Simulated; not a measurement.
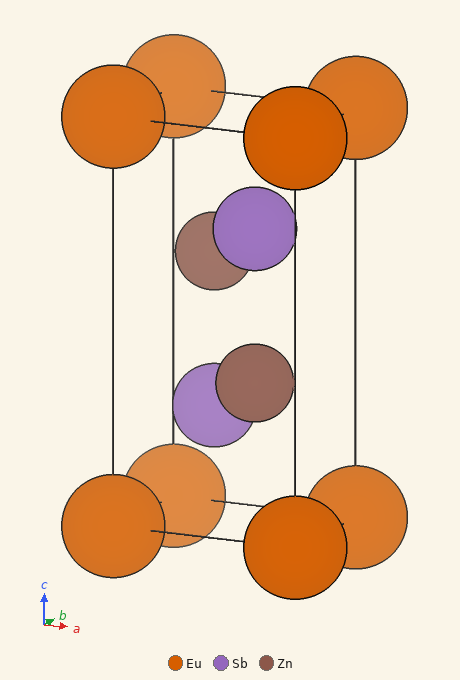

The figure gives a spheres-only picture of the atoms, viewed slightly off an axis. Atoms at the boundary of the conventional unit cell (the box) are drawn once for each face, edge or corner they touch.

EuZn$_{2}$Sb$_{2}$, CaAl₂Si₂ type, space group P-3m1 (No. 164), a = 4.557 Å, b = 4.557 Å, c = 7.448 Å, α = 90.00°, β = 90.00°, γ = 120.00°. The cell started as a structure listed in the Materials Project. Earlier steps of the study, as a rule a relaxation of our own, may have changed the cell and positions, so they can lie some per cent off the listed ones. It was run through an electronic-structure code as a DFT input.

This one geometry was computed with an electronic-structure code (DFT, plane waves, PAW) at four levels of theory: r2SCAN, PBE with spin-orbit coupling, LDA and PBEsol.

### Which level gives the highest pressure at this volume, and what does that say about its equilibrium volume?

Highest: PBE with spin-orbit coupling (-0.1 GPa), which points to the largest equilibrium volume. Lowest, with the smallest volume: LDA (-4.7 GPa). Levels within 0.5 GPa of each other can't be told apart.

### How does the band gap change with the level of theory?

All levels give a metal.

### Collect the results in a table.

| level | cutoff (eV) | k-mesh of the run's cell | gap (eV) | pressure (GPa) | absolute moment (μB/atom) |
| --- | --- | --- | --- | --- | --- |
| r2SCAN | 500 | 8×8×4 | metal | -0.9 | 1.44 |
| PBE with spin-orbit coupling | 420 | 8×8×4 | metal | -0.1 | 1.42 |
| LDA | 420 | 8×8×4 | metal | -4.7 | 1.42 |
| PBEsol | 420 | 8×8×4 | metal | -2.8 | 1.42 |

Gaps are taken on the k-mesh or band path of each run.

Wall-clock times with 5 atoms in the input: PBEsol single point, 10 s; LDA single point, 11 s; r2SCAN single point, 37 s; PBE single point with spin-orbit coupling, 3.4 min. They ran on 4 threads of Arm Neoverse V2. Launch command: `dft run input.yaml --threads 4 --pin off --max-ram 7168MiB --backend cpu --events-out ev --progress --plain --runs-dir out`. This isn't a like-for-like benchmark. The hosts were shared, so the times are rough. The program was a development build.
